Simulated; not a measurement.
# What a change does: single-point calculation on GaN

System: GaN (Cmc2₁, 4 atoms in the cell).
Method of run A: DFT r2SCAN, scalar-relativistic, plane waves, PAW, no spin polarisation.

The structure derives from an entry of the Crystallography Open Database. Text and figures count atoms from 1; the logs count them from 0 in places.

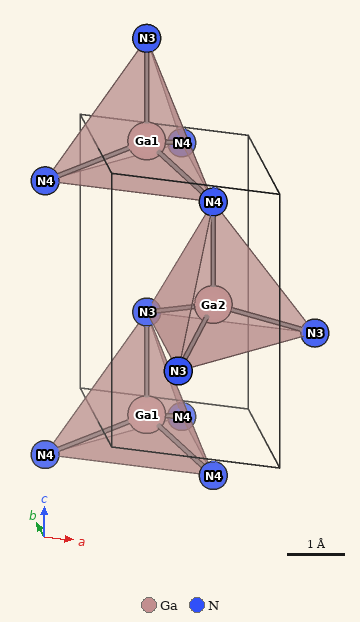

Fig. 1: The input geometry (polyhedral view of the cell of the calculation, seen at an oblique angle; polyhedra are completed across the faces of the cell; atoms are numbered from 1 in the order of the input).

## The input, run A
```yaml
crystal:
  lattice:
    - [3.1799996605, 0.0, 0.0]
    - [-1.5899998303, 2.6988812802, 0.0]
    - [0.0, 0.0, 5.166]
  atoms:
    - { symbol: Ga, position: [0.3333333333, 0.6666666667, 0.0] }
    - { symbol: Ga, position: [0.6666666667, 0.3333333333, 0.5] }
    - { symbol: "N", position: [0.3333333333, 0.6666666667, 0.375] }
    - { symbol: "N", position: [0.6666666667, 0.3333333333, 0.875] }
basis:
  ecutwfc: 500
kpoints:
  mp_grid: { grid: [12, 12, 6] }
hamiltonian:
  xc: r2scan
scf:
  occupations: { method: gaussian, width: 0.05 }
output:
  forces: true
  stress: true
  eigenvalues: true
```

Launched with:
```bash
dft run input.yaml --threads 1 --pin off --max-ram 2560MiB --backend cpu --events-out ev --progress --plain --runs-dir out
```

Hardware: 1 thread of Intel Xeon (Sapphire Rapids), 32 GiB of memory available, shared host.

## Output, shortened to warnings, some set-up lines, iterations and results (run A)
```
Basis set: ecut = 500 eV, 1107 PW (Γ), exchange–correlation on 96×96×160 points (64 copies of the dense FFT grid, shifted against one another)
Symmetry: 4 space group operations
k-points: 172 of 864 (time reversal used)
Initial density: superposition of atomic densities (neutral atoms: chi_scale 0, normalization atom), corrected by the library's trained network
[...]
SCF iter   1: F=—  HF=-8352.676699 eV  |F-HF|=—  |Δ(HF+E_count)|=         —  Δρ=1.26e-2  dr2=2.68e-2  dr2_τ=2.08e-1  ethr=1.77e-3  ⟨swp⟩=5.0  Hψ=15343  notcnv=0
SCF iter   2: F=—  HF=-8352.744993 eV  |F-HF|=—  |Δ(HF+E_count)|=   6.83e-2  Δρ=5.95e-3  dr2=9.63e-3  dr2_τ=3.30e-4  ethr=7.45e-5  ⟨swp⟩=2.0  Hψ=8944  notcnv=0
SCF iter   3: F=—  HF=-8352.744405 eV  |F-HF|=—  |Δ(HF+E_count)|=   5.89e-4  Δρ=3.77e-3  dr2=2.72e-3  dr2_τ=8.76e-5  ethr=2.68e-5  ⟨swp⟩=2.3  Hψ=6623  notcnv=0
SCF iter   4: F=—  HF=-8352.744431 eV  |F-HF|=—  |Δ(HF+E_count)|=   2.61e-5  Δρ=6.34e-4  dr2=1.16e-4  dr2_τ=9.92e-6  ethr=7.55e-6  ⟨swp⟩=1.0  Hψ=3784  notcnv=0
SCF iter   5: F=—  HF=-8352.744428 eV  |F-HF|=—  |Δ(HF+E_count)|=   2.20e-6  Δρ=1.56e-4  dr2=5.83e-6  dr2_τ=8.14e-7  ethr=3.23e-7  ⟨swp⟩=2.0  Hψ=6862  notcnv=0
SCF iter   6: F=—  HF=-8352.744433 eV  |F-HF|=—  |Δ(HF+E_count)|=   4.07e-6  Δρ=6.59e-5  dr2=2.03e-6  dr2_τ=9.63e-8  ethr=1.62e-8  ⟨swp⟩=3.0  Hψ=6880  notcnv=0
SCF iter   7: F=-8352.744432 eV  HF=-8352.744432 eV  |F-HF|=1.27e-8  |Δ(HF+E_count)|=   2.82e-7  Δρ=1.14e-5  dr2=5.30e-8  dr2_τ=7.73e-10  ethr=2.78e-10  ⟨swp⟩=3.0  Hψ=15449  …
SCF 1 converged in 7 iterations: F = -8352.744432 eV  dr2 = 5.30e-8
SCF converged after 7 iterations
Free energy (F): -8352.744432 eV
Harris-Foulkes:  -8352.744432 eV  (|F-HF|=1.27e-8)
Internal energy: -8352.744432 eV  (E = F + TS)
E sigma→0 (E₀):  -8352.744432 eV
Fermi energy:    11.167098 eV
--- Per-component energies (eV) ---
  E_band       = -17.072234
  E_kinetic    = 496.600305
  E_local      = -3863.606680  (includes V_loc(G=0)·N_el)
  E_nonlocal   = 953.118270
  E_hartree    = 1786.950741
  E_xc         = -244.401851
  E_vxc        = -288.442538  (∫ρ·V_xc dr)
  E_paw        = -4274.564436  (= ΣΔE_a)
  E_vpaw       = -904.358889  (= ΣTr[D̂ρ^β])
  E_aug_tail   = -0.000042  (compensation charges beyond the density's cutoff)
  E_vtau       = 15.722609  (kinetic-family band-sum trace: ∫τ·v_τ [+ j·A + Jᵃ·Aᵃ] dr)
  E_ewald      = -3205.475469
  E_core_change = -1.365269  (= ΣΔE_core)
  E_smearing   = -0.000000  (= −TS)
  E_closure    = -0.000000  (closes the sum)
  Σ components = -8352.744432   (vs F -8352.744432, Δ=0.00e0)
--- Forces (eV/Å), atoms counted from 1 ---
  atom   1  Ga     0.00000000    -0.19512256    -0.01950602
  atom   2  Ga    -0.00000000     0.19512256    -0.01950602
  atom   3  N      0.00000000    -0.22460781     0.01949516
  atom   4  N     -0.00000000     0.22460781     0.01949516
  max |Σ_I F_I| component: 2.17e-5 eV/Å
--- Stress (GPa, compression-positive) ---
        2.659359      -0.000000       0.000000
       -0.000000       9.559034      -0.000000
        0.000000      -0.000000       3.863826
  P = ⅓ Tr σ = 5.3607 GPa (53.607 kbar)
```

For run B the input was changed thus:
```diff
-    - [-1.5899998303, 2.6988812802, 0.0]
+    - [-1.5899998303, 2.7815000949, 0.0]
```

What does this change do to the results?

With the same functional and potentials, run B lies 5.7 meV per atom lower. The gap on the mesh goes from 2.45 to 2.30 eV. The pressure goes from 5.36 to −0.85 GPa. The volume per atom goes from 11.08 to 11.42 Å³. The SCF takes 8 iterations against 7. The plane waves at Γ go from 1107 to 1149.

## Output, shortened to warnings, some set-up lines, iterations and results (run B)
```
Basis set: ecut = 500 eV, 1149 PW (Γ), exchange–correlation on 96×96×160 points (64 copies of the dense FFT grid, shifted against one another)
Symmetry: 4 space group operations
k-points: 172 of 864 (time reversal used)
Initial density: superposition of atomic densities (neutral atoms: chi_scale 0, normalization atom), corrected by the library's trained network
[...]
SCF iter   1: F=—  HF=-8352.705081 eV  |F-HF|=—  |Δ(HF+E_count)|=         —  Δρ=1.25e-2  dr2=2.66e-2  dr2_τ=1.89e-1  ethr=1.77e-3  ⟨swp⟩=5.0  Hψ=15243  notcnv=0
SCF iter   2: F=—  HF=-8352.767637 eV  |F-HF|=—  |Δ(HF+E_count)|=   6.26e-2  Δρ=5.84e-3  dr2=9.46e-3  dr2_τ=3.14e-4  ethr=7.38e-5  ⟨swp⟩=2.0  Hψ=8944  notcnv=0
SCF iter   3: F=—  HF=-8352.767112 eV  |F-HF|=—  |Δ(HF+E_count)|=   5.24e-4  Δρ=3.68e-3  dr2=2.65e-3  dr2_τ=8.79e-5  ethr=2.63e-5  ⟨swp⟩=2.2  Hψ=6617  notcnv=0
SCF iter   4: F=—  HF=-8352.767133 eV  |F-HF|=—  |Δ(HF+E_count)|=   2.08e-5  Δρ=2.96e-4  dr2=2.10e-5  dr2_τ=8.05e-6  ethr=7.35e-6  ⟨swp⟩=2.0  Hψ=6678  notcnv=0
SCF iter   5: F=—  HF=-8352.767155 eV  |F-HF|=—  |Δ(HF+E_count)|=   2.16e-5  Δρ=1.28e-4  dr2=3.90e-6  dr2_τ=4.26e-7  ethr=5.83e-8  ⟨swp⟩=2.0  Hψ=6539  notcnv=0
SCF iter   6: F=—  HF=-8352.767159 eV  |F-HF|=—  |Δ(HF+E_count)|=   4.39e-6  Δρ=3.48e-5  dr2=5.85e-7  dr2_τ=2.67e-8  ethr=1.08e-8  ⟨swp⟩=2.7  Hψ=6880  notcnv=0
SCF iter   7: F=—  HF=-8352.767159 eV  |F-HF|=—  |Δ(HF+E_count)|=   7.26e-9  Δρ=1.75e-5  dr2=1.38e-7  dr2_τ=8.60e-9  ethr=2.78e-10  ⟨swp⟩=6.0  Hψ=17878  notcnv=0
SCF iter   8: F=-8352.767159 eV  HF=-8352.767159 eV  |F-HF|=1.56e-8  |Δ(HF+E_count)|=   2.26e-8  Δρ=7.73e-6  dr2=2.71e-8  dr2_τ=4.54e-10  ethr=2.78e-10  ⟨swp⟩=4.0  Hψ=11678  …
SCF 1 converged in 8 iterations: F = -8352.767159 eV  dr2 = 2.71e-8
SCF converged after 8 iterations
Free energy (F): -8352.767159 eV
Harris-Foulkes:  -8352.767159 eV  (|F-HF|=1.56e-8)
Internal energy: -8352.767159 eV  (E = F + TS)
E sigma→0 (E₀):  -8352.767159 eV
Fermi energy:    10.590952 eV
--- Per-component energies (eV) ---
  E_band       = -31.898085
  E_kinetic    = 493.987808
  E_local      = -3911.668413  (includes V_loc(G=0)·N_el)
  E_nonlocal   = 952.956252
  E_hartree    = 1804.607984
  E_xc         = -243.401352
  E_vxc        = -287.061828  (∫ρ·V_xc dr)
  E_paw        = -4274.804399  (= ΣΔE_a)
  E_vpaw       = -905.005601  (= ΣTr[D̂ρ^β])
  E_aug_tail   = -0.000039  (compensation charges beyond the density's cutoff)
  E_vtau       = 15.674937  (kinetic-family band-sum trace: ∫τ·v_τ [+ j·A + Jᵃ·Aᵃ] dr)
  E_ewald      = -3173.079731
  E_core_change = -1.365269  (= ΣΔE_core)
  E_smearing   = -0.000000  (= −TS)
  E_closure    = -0.000000  (closes the sum)
  Σ components = -8352.767159   (vs F -8352.767159, Δ=0.00e0)
--- Forces (eV/Å), atoms counted from 1 ---
  atom   1  Ga    -0.00000000     0.07169478    -0.19156852
  atom   2  Ga     0.00000000    -0.07169478    -0.19156852
  atom   3  N     -0.00000000     0.08678093     0.19157983
  atom   4  N      0.00000000    -0.08678093     0.19157983
  max |Σ_I F_I| component: 2.26e-5 eV/Å
--- Stress (GPa, compression-positive) ---
       -0.615812       0.000000       0.000000
        0.000000      -3.699596       0.000000
        0.000000       0.000000       1.776557
  P = ⅓ Tr σ = -0.8463 GPa (-8.463 kbar)
```

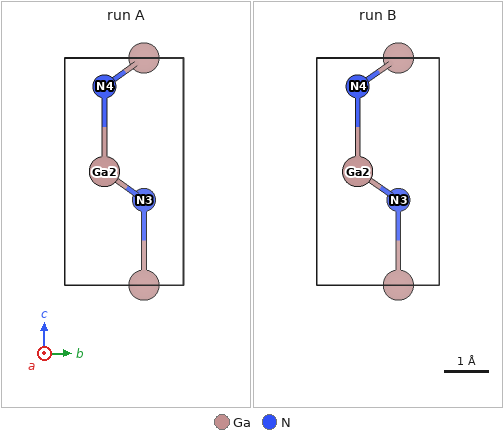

Fig. 2: The two input geometries at one scale (ball-and-stick view of the cell of the calculation, along the a axis). The atoms keep their places relative to the cell (all moves are under 0.005 Å). The volume changes by +3.1 %, with a stays at 3.180 Å, b 3.132 → 3.204 Å (+2.3 %), c stays at 5.166 Å, γ 120.5° → 119.8°. Among the contacts that change: Ga–N 1.912 → 1.964 Å, Ga–N 1.938 → 1.951 Å.

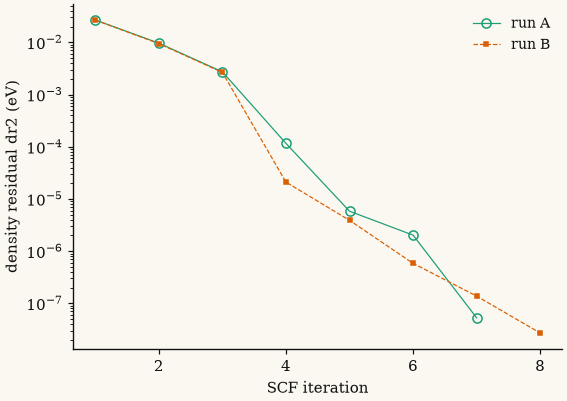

Fig. 3: Convergence of the two runs: density residual dr2 against the SCF iteration. Run A takes 7 iterations in all, and run B takes 8.

## The two runs side by side

```tsv
quantity	run A	run B
outcome	converged	converged
free energy per atom (eV)	−2088.1861	−2088.1918
gap on the mesh (eV)	2.45	2.30
pressure (GPa)	5.36	−0.85
volume per atom (Å³)	11.08	11.42
largest force (eV/Å)	0.225	0.210
SCF iterations	7	8
irreducible k-points	172	172
plane waves at Γ	1107	1149
wall time (shared host)	20 s	23 s
```
